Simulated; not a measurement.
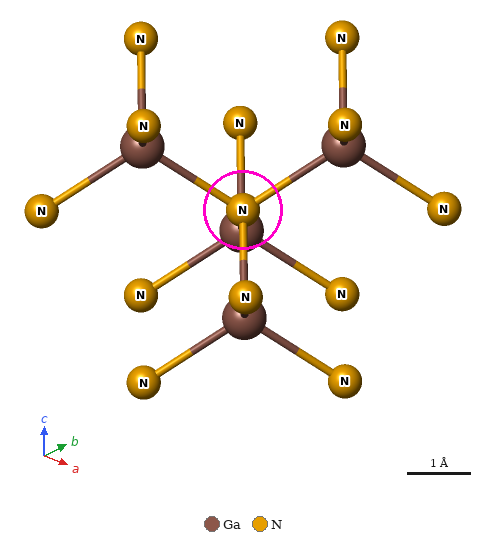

Perfect GaN. Style: ball-and-stick. Shown: the atoms within 3.3 Å of one point, from a free direction.

These are results of DFT PBE, scalar-relativistic, plane waves, PAW, not measurements. Settings: plane-wave cutoff 420 eV; k-point mesh 2 × 2 × 2; occupations gaussian; smearing width 0.01 eV; mesh shifted by (0.5, 0.5, 0.5); no spin polarisation. The cell is small and the k-mesh coarse, so the numbers are rough. A uniform background neutralises the charged cell. The axes drawn are those of the host's conventional cell.

A nitrogen atom is replaced by oxygen at the ringed place, in charge state +1. The supercell has 32 sites, and the atoms are relaxed at the host's cell.

Question: Predict the relaxed surroundings of the defect.

Answer: In the host the N atom has 4 Ga at 1.97 Å; the O atom ends with 4 Ga at 2.05 Å. Of the host's atoms, a gallium atom moves furthest from its site, by 0.08 Å.

The relaxed defect, seen from the same direction:

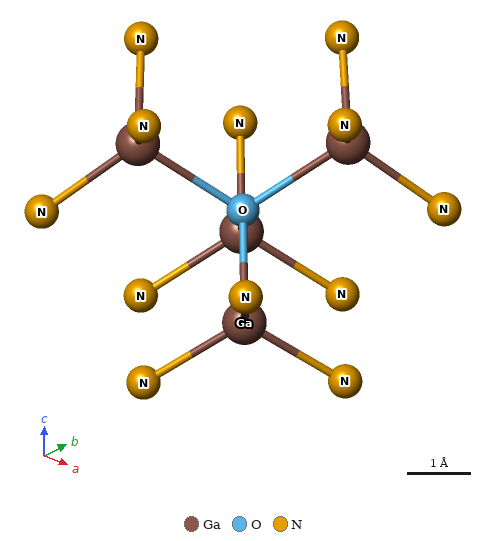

Wall-clock times with 32 atoms in the input, where recorded: PBE single point, 6 s on 4 threads of Arm Neoverse V2; PBE relaxation, 11 s on 4 threads (processor not recorded). Each time covers all that its run computed. Some machines were shared, and the program was a development build.
